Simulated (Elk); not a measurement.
## TaN: field-gradient calculation (part 2 of 2)

TaN (Fm-3m, 2 atoms in the cell); DFT, PBE, all-electron APW+lo, Dirac cores, scalar-relativistic bands, no spin polarisation (Elk 11.2.3 (patched build)); R·Gmax 8, 11×11×11 k-mesh. The structure derives from an entry of the Crystallography Open Database. The run did not end well. It belongs to a series of runs on one base structure; here: linear mixing, beta0 = 0.8.

### INFO.OUT, continued
```
Charges :
 core                        :    48.00000000
 valence                     :    32.00000000
 interstitial                :    4.102868228
 muffin-tins (core leakage)
  species : 1 (Ta)
   atom 1                    :    71.39804403     (  0.7784710007E-05)
  species : 2 (N)
   atom 1                    :    4.499087744     (  0.5725673629E-05)
 total in muffin-tins        :    75.89713177
 total calculated charge     :    79.99942985
 total charge                :    80.00000000
 error                       :   0.5701539402E-03

RMS change in Kohn-Sham potential (target) :    1.258683679     (  0.1000000000E-05)
Absolute change in total energy (target)   :    44.89140955     (  0.1000000000E-04)

[... loops left out ...]

┌──────────────────┐
│ Loop number : 59 │
└──────────────────┘

Energies :
 Fermi                       :      1.1831531608624
 sum of occupied eigenvalues :     -9984.1079760062
 electron kinetic            :      17555.751087020
 core electron kinetic       :      17309.411849119
 Coulomb                     :     -32653.339473642
 Coulomb potential           :     -27175.470396653
 nuclear-nuclear             :     -1564.6484990439
 electron-nuclear            :     -35039.315698438
 Hartree                     :      3950.6247238398
 Madelung                    :     -19065.604275315
 xc potential                :     -364.38866637386
 exchange                    :     -303.03780689225
 correlation                 :     -4.4960210043998
 electron entropic           :    -0.17278420659574E-03
 total energy                :     -15405.122387302

Density of states at Fermi energy :    214.6194723
 (states/Hartree/unit cell)

Estimated indirect band gap :   0.7330141374E-03
 from k-point 51 to k-point 42
Estimated direct band gap   :   0.4235128483E-02
 at k-point 36

Charges :
 core                        :    48.00000000
 valence                     :    32.00000000
 interstitial                :    5.489576244
 muffin-tins (core leakage)
  species : 1 (Ta)
   atom 1                    :    65.66851528     ( -0.3245881430E-06)
  species : 2 (N)
   atom 1                    :    8.841908481     (  0.3543368712E-05)
 total in muffin-tins        :    74.51042376
 total calculated charge     :    79.99935803
 total charge                :    80.00000000
 error                       :   0.6419679299E-03

RMS change in Kohn-Sham potential (target) :    6.019921560     (  0.1000000000E-05)
Absolute change in total energy (target)   :    246.5125865     (  0.1000000000E-04)

┌──────────────────┐
│ Loop number : 60 │
└──────────────────┘

Reached self-consistent loops maximum

Energies :
 Fermi                       :      1.3095421790171
 sum of occupied eigenvalues :     -10144.421159135
 electron kinetic            :      17393.974875009
 core electron kinetic       :      17063.597353821
 Coulomb                     :     -32817.255494318
 Coulomb potential           :     -27085.288269949
 nuclear-nuclear             :     -1564.6484990439
 electron-nuclear            :     -35448.874281977
 Hartree                     :      4196.2672867030
 Madelung                    :     -19274.611359344
 xc potential                :     -453.10776419548
 exchange                    :     -307.13068929399
 correlation                 :     -4.6272197131732
 electron entropic           :    -0.10924413336958E-04
 total energy                :     -15735.038539241

Density of states at Fermi energy :    14.92460992
 (states/Hartree/unit cell)

Estimated indirect band gap :   0.4134377531E-02
 from k-point 6 to k-point 20
Estimated direct band gap   :   0.2749537571E-01
 at k-point 36

Charges :
 core                        :    48.00000000
 valence                     :    32.00000000
 interstitial                :    5.818013550
 muffin-tins (core leakage)
  species : 1 (Ta)
   atom 1                    :    71.47506717     ( -0.3441351950E-06)
  species : 2 (N)
   atom 1                    :    2.706919283     (  0.1034960678E-04)
 total in muffin-tins        :    74.18198645
 total calculated charge     :    79.99959552
 total charge                :    80.00000000
 error                       :   0.4044796525E-03

┌──────────────────────────────┐
│ Self-consistent loop stopped │
└──────────────────────────────┘

Warning : forces by one radial function for each l from d on (see nxlo)

Warning : the occupied levels lie far from the species files' linearisation energy :    1.001808223

Warning : more electrons lie deep than the shells out of the core hold :   16.0000       8.00000

Warning : forces or DFT+U at lmaxo under 8 : 7

Wrote STATE.OUT

Warning : forces can be off the total's slope at a low rgkmax or by a GGA

Forces :
 species :    1 (Ta)
  atom :    1
   Hellmann-Feynman          :     0.00000000   -0.00000000   -0.00000000
   IBS                       :    -0.00000000    0.00000000    0.00000000
   total force               :     0.00000000   -0.00000000    0.00000000
   total magnitude           :     0.00000000
 species :    2 (N)
  atom :    1
   Hellmann-Feynman          :     0.00000000   -0.00000000    0.00000000
   IBS                       :    -0.00000000    0.00000000   -0.00000000
   total force               :    -0.00000000    0.00000000    0.00000000
   total magnitude           :     0.00000000
```

### File EVALCORE.OUT
```
Species :    1 (Ta), atom :    1
 n =  1, l =  0, k =  1 :   -2485.285660
 n =  2, l =  0, k =  1 :   -437.5073145
 n =  2, l =  1, k =  1 :   -418.5931674
 n =  2, l =  1, k =  2 :   -371.9416306
 n =  3, l =  0, k =  1 :   -110.4547610
 n =  3, l =  1, k =  1 :   -102.0925614
 n =  3, l =  1, k =  2 :   -92.00304556
 n =  3, l =  2, k =  2 :   -77.92677875
 n =  3, l =  2, k =  3 :   -75.73442917
 n =  4, l =  0, k =  1 :   -30.82405743
 n =  4, l =  1, k =  1 :   -27.31543280
 n =  4, l =  1, k =  2 :   -24.62076230
 n =  4, l =  2, k =  2 :   -18.84551213
 n =  4, l =  2, k =  3 :   -18.30157148

Species :    2 (N), atom :    1
 n =  1, l =  0, k =  1 :   -10.52339855
```

### File EFG.OUT
```
(electric field gradient tensor is in Cartesian coordinates)


Species :    1 (Ta), atom :    1

 EFG tensor :
 -0.2143764886E-15 -0.8302699484E-15 -0.4774529488E-15
 -0.8302699484E-15 -0.7917597282E-15  0.7325593188E-15
 -0.4774529488E-15  0.7325593188E-15  0.1006136217E-14
 trace :   0.5719241563E-29
 eigenvalues :
 -0.1431638690E-14 -0.1555795723E-15  0.1587218262E-14


Species :    2 (N), atom :    1

 EFG tensor :
  0.1592870544E-15  0.5972080296E-15 -0.7946323874E-15
  0.5972080296E-15 -0.5940479922E-15 -0.9768198316E-15
 -0.7946323874E-15 -0.9768198316E-15  0.4347609377E-15
 trace :   0.4585254012E-29
 eigenvalues :
 -0.1194728169E-14 -0.4775241532E-15  0.1672252323E-14
```

### File MOSSBAUER.OUT
```
Species :    1 (Ta), atom :    1

 approximate nuclear radius :   0.1005189763E-03
 number of mesh points to nuclear radius :    563
 Thomson radius :   0.3887348880E-02
 number of mesh points to Thomson radius :    866

 Contact density :
  at nuclear center         :    13004335.28
  at nuclear surface        :    1602907.316
  average in nuclear volume :    1789882.871
  at Thomson radius         :    295990.8173
  average in Thomson volume :    387559.2744


Species :    2 (N), atom :    1

 approximate nuclear radius :   0.4939692610E-04
 number of mesh points to nuclear radius :    192
 Thomson radius :   0.3727594816E-03
 number of mesh points to Thomson radius :    272

 Contact density :
  at nuclear center         :    223.4783943
  at nuclear surface        :    220.4473204
  average in nuclear volume :    220.6748818
  at Thomson radius         :    218.2090111
  average in Thomson volume :    218.6821323
```

### File LINENGY.OUT
```
Species : 1 (Ta), atom : 1
 APW functions :
  l = 0, energy derivative = 0 :   0.1500000000
  l = 1, energy derivative = 0 :   0.1500000000
  l = 2, energy derivative = 0 :   0.1500000000
  l = 3, energy derivative = 0 :   0.1500000000
  l = 4, energy derivative = 0 :   0.1500000000
  l = 5, energy derivative = 0 :   0.1500000000
  l = 6, energy derivative = 0 :   0.1500000000
  l = 7, energy derivative = 0 :   0.1500000000
  l = 8, energy derivative = 0 :   0.1500000000
  l = 9, energy derivative = 0 :   0.1500000000
  l = 10, energy derivative = 0 :   0.1500000000
 local-orbital functions :
  l.o. = 1, l = 0, energy derivative = 0 :   0.1500000000
  l.o. = 1, l = 0, energy derivative = 1 :   0.1500000000
  l.o. = 2, l = 1, energy derivative = 0 :   0.1500000000
  l.o. = 2, l = 1, energy derivative = 1 :   0.1500000000
  l.o. = 3, l = 2, energy derivative = 0 :   0.1500000000
  l.o. = 3, l = 2, energy derivative = 1 :   0.1500000000
  l.o. = 4, l = 3, energy derivative = 0 :   0.1500000000
  l.o. = 4, l = 3, energy derivative = 1 :   0.1500000000
  l.o. = 5, l = 3, energy derivative = 0 :   0.1500000000
  l.o. = 5, l = 3, energy derivative = 0 :  -0.3713614866
  l.o. = 6, l = 0, energy derivative = 0 :   0.1500000000
  l.o. = 6, l = 0, energy derivative = 0 :   -2.669000000
  l.o. = 7, l = 1, energy derivative = 0 :   0.1500000000
  l.o. = 7, l = 1, energy derivative = 0 :   -1.349800000
  l.o. = 8, l = 3, energy derivative = 0 :   0.1500000000
  l.o. = 8, l = 3, energy derivative = 1 :   0.1500000000
  l.o. = 8, l = 3, energy derivative = 2 :   0.1500000000

Species : 2 (N), atom : 1
 APW functions :
  l = 0, energy derivative = 0 :   0.1500000000
  l = 1, energy derivative = 0 :   0.1500000000
  l = 2, energy derivative = 0 :   0.1500000000
  l = 3, energy derivative = 0 :   0.1500000000
  l = 4, energy derivative = 0 :   0.1500000000
  l = 5, energy derivative = 0 :   0.1500000000
  l = 6, energy derivative = 0 :   0.1500000000
  l = 7, energy derivative = 0 :   0.1500000000
  l = 8, energy derivative = 0 :   0.1500000000
  l = 9, energy derivative = 0 :   0.1500000000
  l = 10, energy derivative = 0 :   0.1500000000
 local-orbital functions :
  l.o. = 1, l = 0, energy derivative = 0 :   0.1500000000
  l.o. = 1, l = 0, energy derivative = 1 :   0.1500000000
  l.o. = 2, l = 1, energy derivative = 0 :   0.1500000000
  l.o. = 2, l = 1, energy derivative = 1 :   0.1500000000
  l.o. = 3, l = 0, energy derivative = 0 :   0.1500000000
  l.o. = 3, l = 0, energy derivative = 0 :  -0.6770000000
  l.o. = 4, l = 1, energy derivative = 0 :   0.1500000000
  l.o. = 4, l = 1, energy derivative = 1 :   0.1500000000
  l.o. = 4, l = 1, energy derivative = 2 :   0.1500000000
```

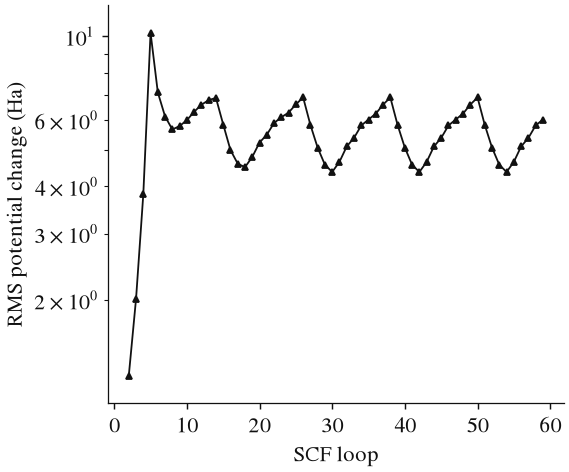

**Figure 1.** Convergence of the self-consistent field: RMS potential change against the SCF loop. The residual stalls near 6 and no longer falls.

This output came from the following input.

### Input (elk.in)
```
tasks
  0
  110
  115

xctype
  20

rgkmax
  8.0

gmaxvr
  16.0

lmaxapw
  10

lmaxo
  7

lmaxi
  3

nrmtscf
  2.0

nempty
  8

epspot
  1e-06

epsengy
  1e-05

maxscl
  60

hmaxvr
  6.0

lradstp
  4

swidth
  0.0005

mixtype
  0

beta0
  0.8

tforce
  .true.

sppath
  './'

avec
  0.00000000000 4.11771322556 4.11771322556
  4.11771322556 0.00000000000 4.11771322556
  4.11771322556 4.11771322556 0.00000000000

atoms
  2
  'Ta.in'
  1
  0.500000000000 0.500000000000 0.500000000000   0.000 0.000 0.000
  'N.in'
  1
  0.000000000000 0.000000000000 0.000000000000   0.000 0.000 0.000

ngridk
  11 11 11
```

### What the run reported

- outcome: not converged
- space group (tolerance 0.01 Å): Fm-3m (225)
- total energy: −15735.038539 hartree
- Fermi energy: 1.309542 hartree
- gap on the k-point mesh: the program estimates 0.11 eV between levels of the mesh, yet finds states at the Fermi level (a metal, or a small gap under smearing)
- hardware: 1 CPU thread, shared host
- wall time: 2.5 min
- peak memory: 0.07 GiB

The run did not converge. Its last values aren't those of a finished run. The program warns: could not find 1 linearisation energies (in several loops); could not find 3 linearisation energies (in several loops); could not find 2 linearisation energies (in several loops).
